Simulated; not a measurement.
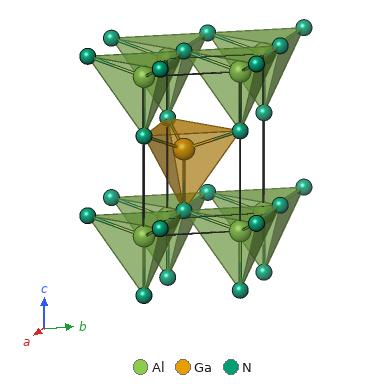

The image is a polyhedral drawing of a crystal, viewed slightly off an axis. One conventional unit cell is framed, with atoms on its boundary repeated. Some atoms of the next cells are drawn as well.

AlGaN2, space group P3m1 (No. 156), a = 3.08 Å, b = 3.08 Å, c = 4.99 Å, α = 90.00°, β = 90.00°, γ = 120.00°.

Calculation details: unnamed code, DFT r2SCAN, scalar-relativistic, plane waves, PAW; a kinetic-energy cutoff of 500 eV, a 12×12×6 mesh of k-points, Gaussian smearing of 0.02 eV, no spin polarisation.

What is the band gap, if any?

An insulator at this level, with a gap of 3.87 eV on the k-mesh (the true edges may lie between mesh points, so the gap can be somewhat smaller).

It goes back to a structure listed in the Materials Project. It was relaxed at fixed volume with the program, DFT r2SCAN, scalar-relativistic, plane waves, PAW.

At this level of theory the cell isn't at rest (compressed, at 14 GPa), so its distances can differ from those at equilibrium, the more so the softer the solid.

The r2SCAN fixed-volume relaxation behind this (4 atoms in its input) took 21 s of wall time on one thread of Intel Xeon 6975P-C (Granite Rapids), with a peak memory of 0.57 GiB. The host was shared with other jobs. The program was a development build.
